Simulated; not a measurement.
Convergence test: the density cutoff is varied and all else is held.
- system: CuO (P-1, 4 atoms in the cell)
- method: DFT PBEsol, scalar-relativistic, plane waves, PAW; cutoff 420 eV, 14×14×8 k-mesh, Gaussian smearing of 0.1 eV
ΔE is the free energy less its value at the largest setting, 3780 eV.
Dashed lines or grey bands mark the tolerance: 1 meV/atom.
Values: 840 eV, 1260 eV, 1680 eV and 3780 eV.

**How do the results converge (to 1 meV/atom and 0.1 GPa)?**

The free energy is within 1 meV/atom of the largest setting's value from 1260 eV on. It is off by −9.8 meV/atom at 840 eV. The pressure is within 0.1 GPa of the largest setting's value from 1260 eV on. It is −0.84 GPa at 840 eV and −2.05 GPa at 3780 eV.

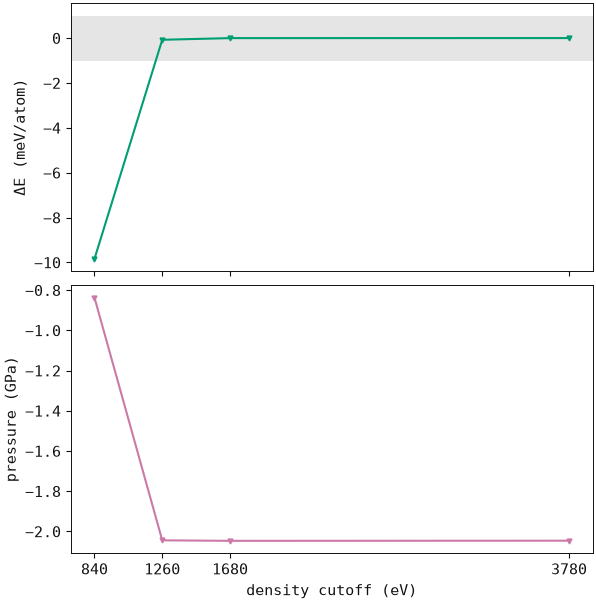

Timing: 4 timed runs behind this (PBEsol single point; inputs of 4 atoms) needed 46 to 76 s of wall time each, on one thread of Arm Neoverse V1 or Intel Xeon Platinum 8259CL (Skylake/Cascade Lake). The hosts were shared with other jobs. The program was a development build.
